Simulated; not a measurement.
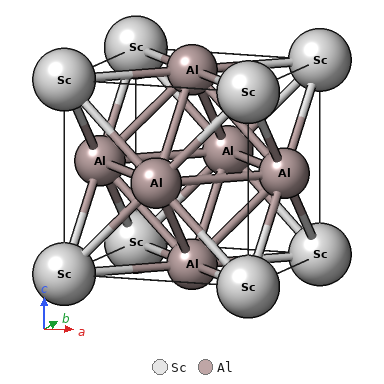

System: ScAl₃, space group Pm-3m (No. 221). The picture shows the cell.

Structure:
```
CELL_PARAMETERS angstrom
4.08554 0.00000 0.00000
0.00000 4.08554 0.00000
0.00000 0.00000 4.08554
ATOMIC_POSITIONS crystal
Sc 0.00000 0.00000 0.00000
Al 0.50000 0.00000 0.50000
Al 0.00000 0.50000 0.50000
Al 0.50000 0.50000 0.00000
```

Calculation: deformation of a crystal at fixed volume, lengths along the axis scaled against those across it, fractional coordinates fixed, by plane-wave density functional theory with PAW datasets, free energies less that of the undisturbed cell; scalar-relativistic. Level: r2SCAN, no spin polarisation.

```
       setting                                             value
   wave cutoff                                            500 eV
        k mesh                                          14×14×14
   occupations                                          Gaussian
smearing width                                           0.15 eV
       k shift                            (0, 0, 0) (mesh steps)
         start                                           relaxed
          path                                          trigonal
axis direction  (0.5774, 0.5774, 0.5774) (Cartesian unit vector)
```

Describe the result: the energy change against relative axial ratio. The relative axial ratio takes the values 0.50, 0.71, 1.00, 2.00.

The energy change is 1212 meV/atom at relative axial ratio 0.50 and 2801 meV/atom at 2.00; the lowest computed point is at relative axial ratio 1.00 (0 meV/atom), and no other minimum shows among the points.

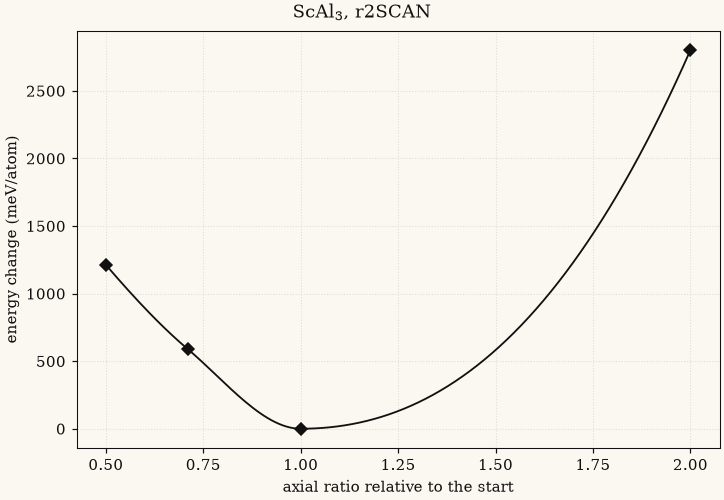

Note: no spin polarisation, a magnetic state may lie lower.

Time and hardware: 4 of the runs behind this (r2SCAN single point; inputs of 4 atoms) needed 30 to 79 s of wall time each, on one thread of Intel Xeon at 2.5 GHz (Skylake/Cascade Lake). Launch command: `dft run input.yaml --threads 1 --pin off --max-ram 2560MiB --backend cpu --events-out ev --progress --plain --runs-dir out`. The hosts were shared with other jobs. The program was a development build.
